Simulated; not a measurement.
# Ir: one change and its effect

System: Ir (2 atoms in the cell).
Method of run A: DFT PBE+D3(BJ), scalar-relativistic, plane waves, PAW, spin-polarised.

The structure derives from a Materials Project entry. Text and figures count atoms from 1; the logs count them from 0 in places.

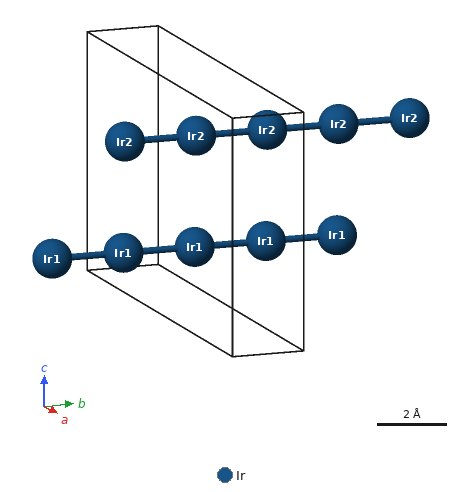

The structure as given in the input (ball-and-stick view of the cell of the calculation, repeated 1 × 2 × 1, seen slightly off an axis; bonded neighbours outside the cell are drawn too; atoms are numbered from 1 in the order of the input). Near neighbours in the crystal (not all of them lie inside the picture): Ir has 2 Ir at 2.23 Å.

### Input, run A
```yaml
crystal:
  lattice:
    - [12.23845525, 0.0, 0.0]
    - [0.0, 2.23343126, 0.0]
    - [0.0, 0.0, 7.1930008]
  atoms:
    - { symbol: Ir, position: [0.25, 0.0, 0.1639884], spin: 1.06 }
    - { symbol: Ir, position: [0.75, 0.0, 0.8360116], spin: 1.06 }
basis:
  ecutwfc: 420
kpoints:
  mp_grid: { grid: [4, 22, 8] }
hamiltonian:
  xc: pbe
  dispersion: d3bj
scf:
  occupations: { method: gaussian, width: 0.15 }
output:
  forces: true
  stress: true
  eigenvalues: true
  populations: true
  write_density: true
  write_potential: true
  elf: true
  volumetric_format: npy
magnetization:
  spin_polarized: true
```

Launched with:
```bash
dft run input.yaml --threads 1 --pin off --max-ram 2560MiB --backend cpu --events-out ev --progress --plain --runs-dir out
```

Hardware: 1 thread of Arm Neoverse V1, 24 GiB of memory available, shared host.

### Output, shortened to warnings, some set-up lines, iterations and results (run A)
```
WARN: The output density's exchange-correlation potential varies sharply where the density is thin. Do not read a vacuum level from v_tot or v_xc, or from such a field of the output density. On a cell that repeats whose density bears no net charge and no dipole along the vacuum's axis use v_es (v_loc + v_h of the components); under efield.dipole_correction with no amplitude use v_es + v_field, …
Basis set: ecut = 420 eV, 3859 PW (Γ), exchange–correlation on 180×30×100 points (8 copies of the dense FFT grid, shifted against one another)
Symmetry: 8 space group operations
k-points: 180 of 704
Initial density: superposition of atomic densities (neutral atoms: chi_scale 0, normalization atom)
[...]
SCF iter   1: F=—  HF=-23861.876373 eV  |F-HF|=—  |Δ(HF+E_count)|=         —  Δρ=1.30e-2 (↑1.30e-2 ↓8.52e-3)  dr2=3.59e-1  dr2_m=1.01e-1  M=1.845 μB ∫|m|=1.845 μB  β_m=0.30  …
SCF iter   2: F=—  HF=-23862.412866 eV  |F-HF|=—  |Δ(HF+E_count)|=   5.36e-1  Δρ=9.75e-3 (↑9.75e-3 ↓6.39e-3)  dr2=1.44e-1  dr2_m=6.24e-2  M=1.686 μB ∫|m|=1.687 μB  β_m=0.59  …
SCF iter   3: F=—  HF=-23863.120165 eV  |F-HF|=—  |Δ(HF+E_count)|=   7.07e-1  Δρ=1.32e-3 (↑1.10e-3 ↓1.32e-3)  dr2=4.23e-3  dr2_m=1.08e-3  M=1.553 μB ∫|m|=1.555 μB  β_m=0.61  …
SCF iter   4: F=—  HF=-23863.133413 eV  |F-HF|=—  |Δ(HF+E_count)|=   1.32e-2  Δρ=7.92e-4 (↑6.65e-4 ↓7.92e-4)  dr2=4.26e-4  dr2_m=8.11e-4  M=1.502 μB ∫|m|=1.505 μB  β_m=0.81  …
SCF iter   5: F=—  HF=-23863.134716 eV  |F-HF|=—  |Δ(HF+E_count)|=   1.30e-3  Δρ=2.41e-4 (↑2.41e-4 ↓2.12e-4)  dr2=1.75e-4  dr2_m=5.91e-5  M=1.461 μB ∫|m|=1.463 μB  β_m=0.86  …
SCF iter   6: F=—  HF=-23863.134744 eV  |F-HF|=—  |Δ(HF+E_count)|=   2.82e-5  Δρ=1.11e-4 (↑1.11e-4 ↓8.63e-5)  dr2=3.79e-5  dr2_m=6.52e-6  M=1.456 μB ∫|m|=1.458 μB  β_m=0.82  …
SCF iter   7: F=—  HF=-23863.134896 eV  |F-HF|=—  |Δ(HF+E_count)|=   1.52e-4  Δρ=4.74e-5 (↑4.60e-5 ↓4.74e-5)  dr2=3.66e-6  dr2_m=2.76e-6  M=1.456 μB ∫|m|=1.458 μB  β_m=0.91  …
SCF iter   8: F=—  HF=-23863.134900 eV  |F-HF|=—  |Δ(HF+E_count)|=   3.37e-6  Δρ=4.58e-6 (↑4.58e-6 ↓4.43e-6)  dr2=5.36e-8  dr2_m=2.04e-8  M=1.454 μB ∫|m|=1.456 μB  β_m=0.95  …
SCF iter   9: F=—  HF=-23863.134900 eV  |F-HF|=—  |Δ(HF+E_count)|=   5.52e-8  Δρ=2.01e-6 (↑2.01e-6 ↓1.99e-6)  dr2=9.59e-9  dr2_m=4.67e-9  M=1.454 μB ∫|m|=1.456 μB  β_m=0.93  …
SCF iter  10: F=-23863.134900 eV  HF=-23863.134900 eV  |F-HF|=3.38e-10  |Δ(HF+E_count)|=   1.11e-8  Δρ=2.39e-7 (↑2.04e-7 ↓2.39e-7)  dr2=6.65e-10  dr2_m=3.71e-11  M=1.454 μB …
SCF 1 converged in 10 iterations: F = -23863.134900 eV  dr2 = 6.65e-10
WARN: The output density's exchange-correlation potential varies sharply where the density is thin. Do not read a vacuum level from v_tot or v_xc, or from such a field of the output density. On a cell that repeats whose density bears no net charge and no dipole along the vacuum's axis use v_es …
SCF converged after 10 iterations
Magnetization: 1.4540 μB (17.7270 up, 16.2730 down)
Absolute magnetization: 1.4558 μB (∫|ρ↑−ρ↓|, with the PAW one-centre terms)
Spin contamination: 0.0025 ħ² per cell (⟨S²⟩ above its minimum at these occupations)
Per-site moments (μB) at R_I (Å): [(0.51410605925617, 0.9212903947500001), (0.5141060592561698, 0.9212903947500001)]
Free energy (F): -23863.134900 eV
[...]
```

For run B the input was changed thus:
```diff
-  mp_grid: { grid: [4, 22, 8] }
+  mp_grid: { grid: [6, 24, 8] }
```

How does run B compare with run A?

The free energy of run B is 7.3 meV per atom higher, which measures how much it depends on this numerical setting. The net moment of the cell goes from 1.45 to 1.11 μB. The SCF takes 11 iterations against 10. The irreducible k-points go from 180 to 260. On the same kind of shared host run B took about 1.6 times as long.

### Output, shortened to warnings, some set-up lines, iterations and results (run B)
```
WARN: The output density's exchange-correlation potential varies sharply where the density is thin. Do not read a vacuum level from v_tot or v_xc, or from such a field of the output density. On a cell that repeats whose density bears no net charge and no dipole along the vacuum's axis use v_es (v_loc + v_h of the components); under efield.dipole_correction with no amplitude use v_es + v_field, …
Basis set: ecut = 420 eV, 3859 PW (Γ), exchange–correlation on 180×30×100 points (8 copies of the dense FFT grid, shifted against one another)
Symmetry: 8 space group operations
k-points: 260 of 1152
Initial density: superposition of atomic densities (neutral atoms: chi_scale 0, normalization atom)
[...]
SCF iter   1: F=—  HF=-23861.954777 eV  |F-HF|=—  |Δ(HF+E_count)|=         —  Δρ=1.32e-2 (↑1.32e-2 ↓9.68e-3)  dr2=3.41e-1  dr2_m=1.32e-1  M=1.694 μB ∫|m|=1.695 μB  β_m=0.30  …
SCF iter   2: F=—  HF=-23862.504135 eV  |F-HF|=—  |Δ(HF+E_count)|=   5.49e-1  Δρ=1.02e-2 (↑1.02e-2 ↓6.83e-3)  dr2=1.34e-1  dr2_m=7.58e-2  M=1.596 μB ∫|m|=1.599 μB  β_m=0.58  …
SCF iter   3: F=—  HF=-23863.090593 eV  |F-HF|=—  |Δ(HF+E_count)|=   5.86e-1  Δρ=3.16e-3 (↑3.16e-3 ↓2.94e-3)  dr2=7.73e-3  dr2_m=1.31e-2  M=1.339 μB ∫|m|=1.341 μB  β_m=0.79  …
SCF iter   4: F=—  HF=-23863.118004 eV  |F-HF|=—  |Δ(HF+E_count)|=   2.74e-2  Δρ=1.41e-3 (↑1.41e-3 ↓8.53e-4)  dr2=1.85e-3  dr2_m=1.97e-3  M=1.235 μB ∫|m|=1.236 μB  β_m=0.87  …
SCF iter   5: F=—  HF=-23863.119982 eV  |F-HF|=—  |Δ(HF+E_count)|=   1.98e-3  Δρ=4.68e-4 (↑3.98e-4 ↓4.68e-4)  dr2=2.12e-4  dr2_m=2.45e-4  M=1.152 μB ∫|m|=1.153 μB  β_m=0.87  …
SCF iter   6: F=—  HF=-23863.120178 eV  |F-HF|=—  |Δ(HF+E_count)|=   1.96e-4  Δρ=1.02e-4 (↑7.55e-5 ↓1.02e-4)  dr2=1.39e-5  dr2_m=1.13e-5  M=1.123 μB ∫|m|=1.124 μB  β_m=0.94  …
SCF iter   7: F=—  HF=-23863.120383 eV  |F-HF|=—  |Δ(HF+E_count)|=   2.05e-4  Δρ=3.54e-5 (↑2.21e-5 ↓3.54e-5)  dr2=1.71e-6  dr2_m=1.11e-6  M=1.114 μB ∫|m|=1.116 μB  β_m=0.97  …
SCF iter   8: F=—  HF=-23863.120384 eV  |F-HF|=—  |Δ(HF+E_count)|=   1.15e-6  Δρ=7.59e-6 (↑7.59e-6 ↓5.21e-6)  dr2=5.00e-7  dr2_m=1.11e-8  M=1.112 μB ∫|m|=1.113 μB  β_m=0.85  …
SCF iter   9: F=—  HF=-23863.120384 eV  |F-HF|=—  |Δ(HF+E_count)|=   7.73e-8  Δρ=3.00e-6 (↑3.00e-6 ↓1.94e-6)  dr2=6.10e-8  dr2_m=3.70e-9  M=1.112 μB ∫|m|=1.113 μB  β_m=0.75  …
SCF iter  10: F=—  HF=-23863.120384 eV  |F-HF|=—  |Δ(HF+E_count)|=   4.07e-9  Δρ=1.03e-6 (↑7.58e-7 ↓1.03e-6)  dr2=6.84e-10  dr2_m=1.13e-9  M=1.112 μB ∫|m|=1.113 μB  β_m=0.77  …
SCF iter  11: F=-23863.120384 eV  HF=-23863.120384 eV  |F-HF|=7.28e-11  |Δ(HF+E_count)|=   2.21e-9  Δρ=1.47e-7 (↑1.42e-7 ↓1.47e-7)  dr2=1.21e-11  dr2_m=3.11e-11  M=1.112 μB …
SCF 1 converged in 11 iterations: F = -23863.120384 eV  dr2 = 1.21e-11
WARN: The output density's exchange-correlation potential varies sharply where the density is thin. Do not read a vacuum level from v_tot or v_xc, or from such a field of the output density. On a cell that repeats whose density bears no net charge and no dipole along the vacuum's axis use v_es …
SCF converged after 11 iterations
Magnetization: 1.1116 μB (17.5558 up, 16.4442 down)
Absolute magnetization: 1.1128 μB (∫|ρ↑−ρ↓|, with the PAW one-centre terms)
Spin contamination: 0.0074 ħ² per cell (⟨S²⟩ above its minimum at these occupations)
Per-site moments (μB) at R_I (Å): [(0.3791927590867427, 0.9212903947500001), (0.3791927590867427, 0.9212903947500001)]
Free energy (F): -23863.120384 eV
[...]
```

### The two runs side by side

| quantity | run A | run B |
| --- | --- | --- |
| outcome | converged | converged |
| free energy per atom (eV) | −11931.5674 | −11931.5602 |
| energy per atom, smearing taken to zero (eV) | −11931.5576 | −11931.5467 |
| gap on the mesh (eV) | 0.00 | 0.00 |
| net moment of the cell (μB) | 1.45 | 1.11 |
| absolute moment of the cell (μB) | 1.46 | 1.11 |
| pressure (GPa) | 1.36 | 1.41 |
| largest force (eV/Å) | 0.005 | 0.005 |
| SCF iterations | 10 | 11 |
| irreducible k-points | 180 | 260 |
| plane waves at Γ | 3859 | 3859 |
| wall time (shared host) | 2.3 min | 3.8 min |

For both runs: Warnings: the exchange-correlation potential is rough where the density is thin. Spin–orbit coupling is left out, which matters for Ir.
